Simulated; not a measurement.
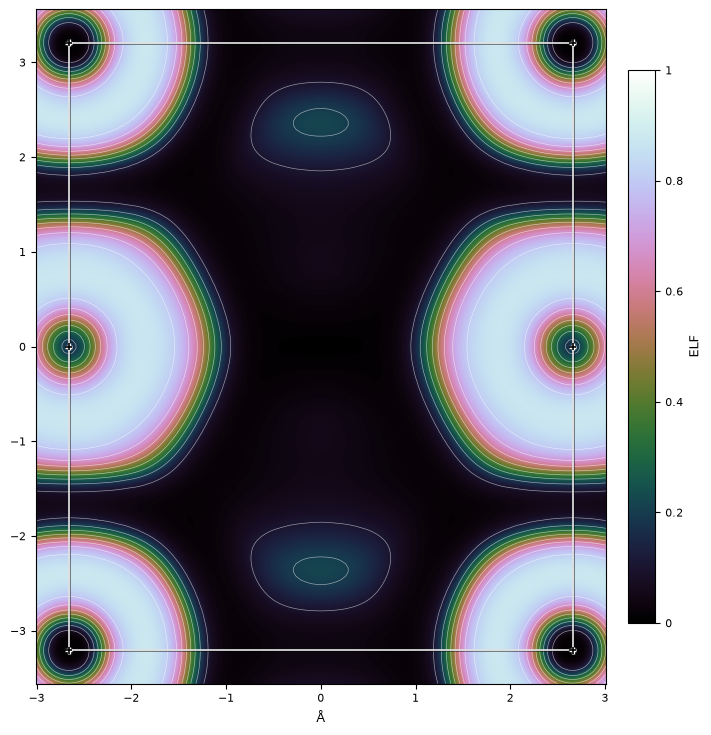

The electron localisation function on a plane through atoms (crosses mark nuclei in the plane).

Method: DFT, LDA, PAW with the program's default frozen-core files, scalar-relativistic.

Candidates:
A. RbCl, a = 5.32 Å, b = 5.32 Å, c = 6.42 Å, α = 90.00°, β = 90.00°, γ = 120.00°. Space group R-3m; changed on purpose from its base cell (equal xy, yz and zx shear strains of -1 %, PAW files).
B. Ti, a = 4.06 Å, b = 4.06 Å, c = 4.06 Å, α = 90.00°, β = 90.00°, γ = 90.00°. Space group Fm-3m; computed pressure about −5 GPa in this cell; computed without spin polarisation.

> Which candidate gave the map?

Candidate A: RbCl on the (100) plane of the conventional cell, which holds Rb and Cl. Rb–Cl (3.21 Å): the ELF is about 0.05 at the midpoint; a largely ionic contact.

Of two timed runs behind this, the shorter took 3.5 s of wall time and the longer 4.5 s, on one thread of Arm Neoverse V1 or Arm Neoverse V2. The hosts were shared, and the program was a development build.
